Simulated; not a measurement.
**SiH₄W₄S₈ (slab): density, localisation and related maps**

Input file:

```
crystal:
  lattice:
    - [6.3144062729, 0.0, 0.0]
    - [-3.1572031364, 5.4684362421, 0.0]
    - [0.0, 0.0, 23.1314666258]
  atoms:
    - { symbol: S, position: [0.6666666667, 0.3333333333, 0.3458492334] }
    - { symbol: S, position: [0.6666666667, 0.8333333333, 0.3458492334] }
    - { symbol: S, position: [0.1666666667, 0.3333333333, 0.3458492334] }
    - { symbol: S, position: [0.1666666667, 0.8333333333, 0.3458492334] }
    - { symbol: W, position: [0.3333333333, 0.1666666667, 0.4140263537] }
    - { symbol: W, position: [0.3333333333, 0.6666666667, 0.4140263537] }
    - { symbol: W, position: [0.8333333333, 0.1666666667, 0.4140263537] }
    - { symbol: W, position: [0.8333333333, 0.6666666667, 0.4140263537] }
    - { symbol: S, position: [0.6666666667, 0.3333333333, 0.4822027834] }
    - { symbol: S, position: [0.6666666667, 0.8333333333, 0.4822027834] }
    - { symbol: S, position: [0.1666666667, 0.3333333333, 0.4822027834] }
    - { symbol: S, position: [0.1666666667, 0.8333333333, 0.4822027834] }
    - { symbol: H, position: [0.0, 0.0, 0.5531018762] }
    - { symbol: Si, position: [0.0, 0.0, 0.6170839844] }
    - { symbol: H, position: [-0.2122454278, 0.0152253486, 0.6389675947] }
    - { symbol: H, position: [-0.0152167466, -0.2274556739, 0.6389675947] }
    - { symbol: H, position: [0.2274542711, 0.2122406551, 0.6389675947] }
basis:
  ecutwfc: 420
kpoints:
  mp_grid: { grid: [3, 3, 1] }
hamiltonian:
  xc: pbe
  dispersion: d3bj
scf:
  occupations: { method: gaussian, width: 0.05 }
output:
  forces: true
  eigenvalues: true
  write_density: true
  write_potential: true
  elf: true
  volumetric_format: npy
relax:
  adjacent_minimum: "off"
  f_tol: 0.04
  max_steps: 100
  constraints: [{ sites: [0, 1, 2, 3] }]
efield:
  axis: 3
  dipole_correction: true
  ramp_width: 0.04
```

Command:

```sh
dft run input.yaml --threads 4 --pin off --max-ram 10240MiB --backend cpu --events-out ev --progress --plain --runs-dir out
```

The fields are those of the run's last geometry, not of the input's.

The calculation used DFT PBE+D3(BJ), scalar-relativistic, plane waves, PAW.

In a PAW calculation such maps are meaningful between the atoms, not at the nuclei.

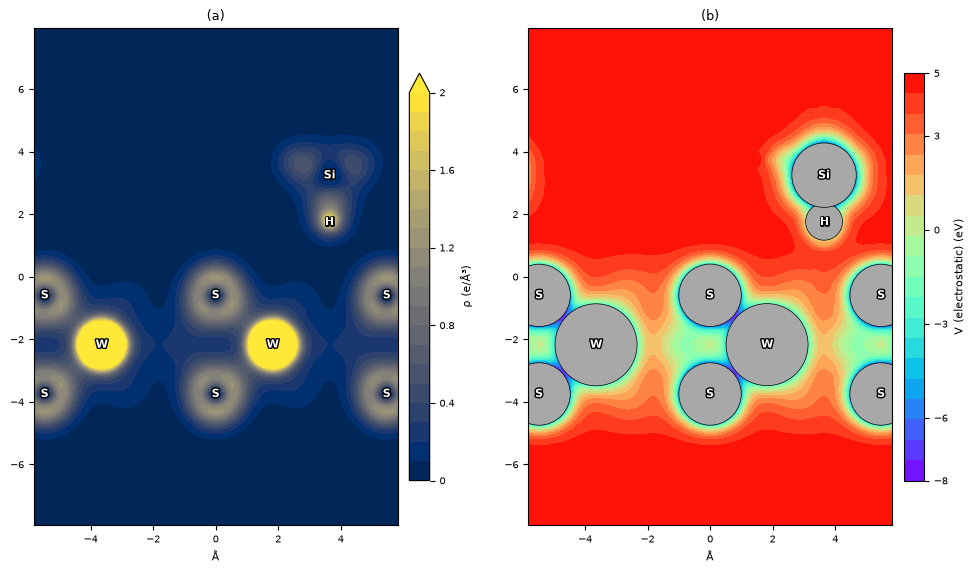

Figure 1. (a) valence electron density; (b) electrostatic potential energy of an electron on the (110) plane of the calculation cell, a cut from vacuum to vacuum. Grey discs cover the atomic cores in the potential map.

> Interpret the plot.

- Atoms in the plane: S, W, H and Si.
- Si–H (1.49 Å): the density is about 0.74 e/Å³ at the midpoint.
- W–S (2.41 Å): the density is about 0.63 e/Å³ at the midpoint.
- The density dies away to nearly zero in the vacuum.
- Outside the cores the potential energy rises away from the atoms and is highest in the vacuum; its zero is arbitrary.

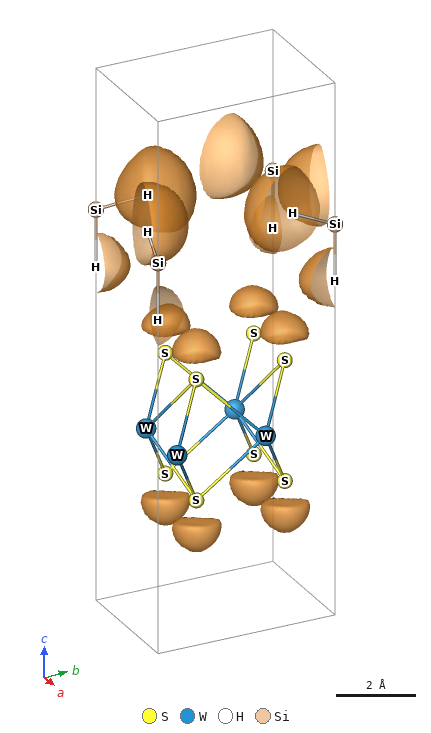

Figure 2. Isosurface of the ELF at 0.9 (orange), seen slightly off an axis. Only the valence region is drawn (cores and ρ < 0.01 e/Å³ removed). Sticks mark near contacts.

> What do the ELF domains correspond to?

The ELF exceeds this value in four regions around hydrogen nuclei and eight lobes on S, pointing away from the bonds (lone pairs), counted in one cell of 17 atoms. Counts are for one cell; the picture repeats the cell along the surface.


Si–H (1.49 Å): the ELF peaks at about 1 between the atoms; an ordinary covalent bond to hydrogen. W–S (2.41 Å): the ELF peaks at about 0.85 in the valence shell of S, 0.8 Å from its nucleus, and is about 0.50 at the midpoint.

> Does the calculation make it a metal, or give it a gap?

It is gapped, with a Kohn–Sham gap of 1.9 eV at the computed k-points, an upper bound to the gap of this method.

Cost: the PBE+D3(BJ) relaxation behind this (17 atoms in its input) took 30 s (wall time) on 4 threads of Arm Neoverse V2, with a peak memory of 1.2 GiB. The host was shared, so the time is rough. The program was a development build.
